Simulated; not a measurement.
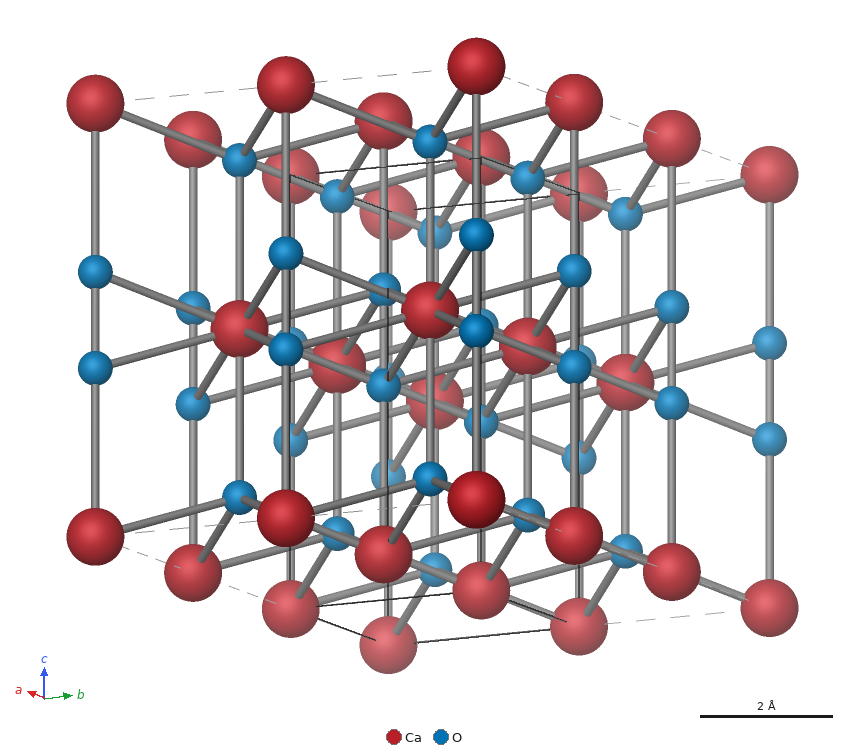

Ball-and-stick representation of a periodic structure, projected from a general direction. Solid lines give the conventional unit cell, repeated here 3×2×1 times.

CaO$_{2}$, space group I4/mmm (No. 139), a = 3.27 Å, b = 3.27 Å, c = 6.73 Å, α = 90.00°, β = 90.00°, γ = 90.00°.

Computational set-up: unnamed code, DFT, PBE, plane waves, PAW, E_cut = 420 eV, k-points about 0.27 Å⁻¹ apart, no spin polarisation.

What is the band gap, if any?

Answer. An insulator at this level, with a gap of 3.04 eV, indirect; the smallest direct gap is 3.16 eV.

What is the optical dielectric constant?

Answer. ε∞ averages 3.4.

It goes back to a structure listed in the Materials Project. Earlier steps of the study may have refined or changed the cell and positions. The program was used for an electronic-structure calculation on it.

The run behind this (3 atoms in its input) took 36 s of wall time on 2 threads of Arm Neoverse V2, with a peak memory of 0.69 GiB. The host was shared, and the program was a development build.
